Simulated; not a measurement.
System: TaTe4.

The calculation's input:

```
crystal:
  lattice:
    - [6.63092989, 0.0, 0.0]
    - [0.0, 6.63092989, 0.0]
    - [0.0, 0.0, 6.93025879]
  atoms:
    - { symbol: Ta, position: [0.0, 0.0, 0.25] }
    - { symbol: Ta, position: [0.0, 0.0, 0.75] }
    - { symbol: Te, position: [0.32084648, 0.13784829, 0.0] }
    - { symbol: Te, position: [0.67915352, 0.86215171, 0.0] }
    - { symbol: Te, position: [0.13784829, 0.32084648, 0.5] }
    - { symbol: Te, position: [0.67915352, 0.13784829, 0.5] }
    - { symbol: Te, position: [0.32084648, 0.86215171, 0.5] }
    - { symbol: Te, position: [0.86215171, 0.67915352, 0.5] }
    - { symbol: Te, position: [0.86215171, 0.32084648, 0.0] }
    - { symbol: Te, position: [0.13784829, 0.67915352, 0.0] }
basis:
  ecutwfc: 420
kpoints:
  mp_grid: { grid: [6, 6, 6] }
hamiltonian:
  xc: pbe
scf:
  occupations: { method: gaussian, width: 0.1 }
output:
  forces: true
  stress: true
  eigenvalues: true
  write_density: true
  write_potential: true
  elf: true
  volumetric_format: npy
relax:
  adjacent_minimum: "off"
  f_tol: 0.005
  max_steps: 80
  cell: { stress_tol: 0.05 }
```

Launched as:

```sh
dft run input.yaml --threads 4 --pin off --max-ram 10240MiB --backend cpu --events-out ev --progress --plain --runs-dir out
```

Below, planes, directions and counts refer to the conventional cell (a = 6.64 Å, b = 6.64 Å, c = 6.92 Å, α = 90.00°, β = 90.00°, γ = 90.00°).

The fields are those of the relaxed geometry.

Space group P4/mcc; a structure from a database of computed crystals, not necessarily the ambient phase.

The calculation used an electronic-structure code, DFT PBE, scalar-relativistic, plane waves, PAW.

Q: What will maps of the valence pseudo-density and electron localisation function show?

A: Te–Te (3.02 Å): ρ at the midpoint is about 0.31 e/Å³; the ELF peaks at about 0.60 between the atoms.

Q: Does the calculation make it a metal, or give it a gap?

A: It has no gap at the Fermi level in this calculation; for some compounds with open d or f shells that is a failure of the functional, or of the magnetic order tried, and not a property.

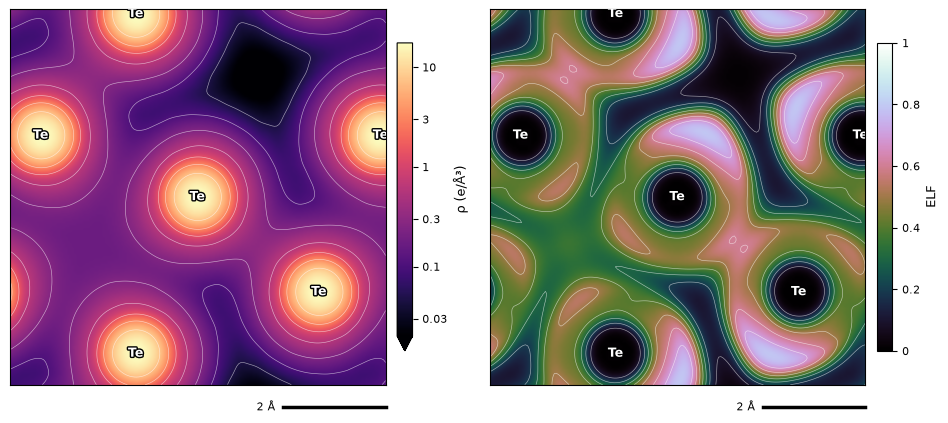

Computed valence pseudo-density and electron localisation function on the (001) plane of the conventional cell, in this order. 

In a PAW calculation such maps are meaningful between the atoms, not at the nuclei.

Run time: the PBE cell relaxation behind this (10 atoms in its input) took 28 s on 4 threads of AMD EPYC 9R45 (Zen 5), with a peak memory of 1.4 GiB. The host was shared, and the program was a development build.
